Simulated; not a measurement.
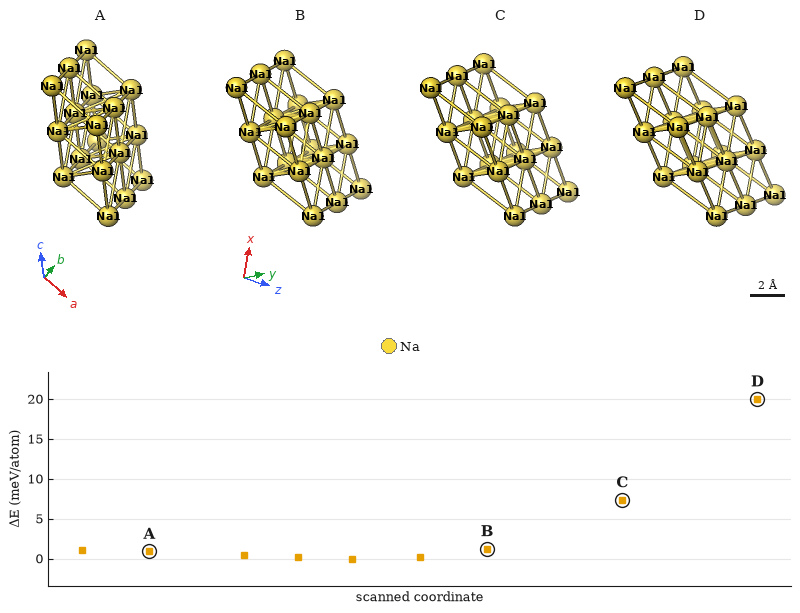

Frames of a one-coordinate scan of a crystal of Na (I4/mmm). x, y and z are the Cartesian axes of the input. The picture is a ball-and-stick view of the cell of the calculation, repeated 1 × 2 × 2 with one cell outlined, seen slightly off an axis.

All numbers below come from DFT LDA, scalar-relativistic, plane waves, PAW. Settings: plane-wave cutoff 420 eV; k-point mesh 20 × 20 × 20; occupations gaussian; smearing width 0.15 eV; no spin polarisation. Energies (free energies at the smearing named) are counted from the cell as listed in its source, which wasn't relaxed.

Q: Which coordinate changes from frame to frame?

A: The ratio of the cell's length along z to its lengths across, counted as 1 for the reference, is changed at fixed volume (a c/a path), with the atoms kept at their fractional coordinates. In the frames the relative ratio is 0.85 (A), 1.10 (B), 1.20 (C), 1.30 (D). The lowest computed point lies at the relative ratio 1.00 (0.0 meV/atom). The end points stand at 1.1 meV/atom (0.80) and 20.0 meV/atom (1.30). The unrelaxed reference is under a pressure of −0.9 GPa. The distortion keeps the space group I4/mmm. At the relative ratio 1.30 the cell of the drawing goes a 3.753 → 3.982 Å, b 3.753 → 3.982 Å, c 3.753 → 3.982 Å, α 119.6° → 128.5°, β 119.6° → 128.5°, γ 90.7° → 75.8°.

Timing: 9 of the runs behind this (LDA single point) took 5.4 to 9.1 s of wall time each (median 6.7 s), on one thread (processor not recorded). Launch command: `dft run input.yaml --threads 1 --pin off --max-ram 1228MiB --backend cpu --events-out ev --progress --plain --runs-dir out`. The program was a development build.
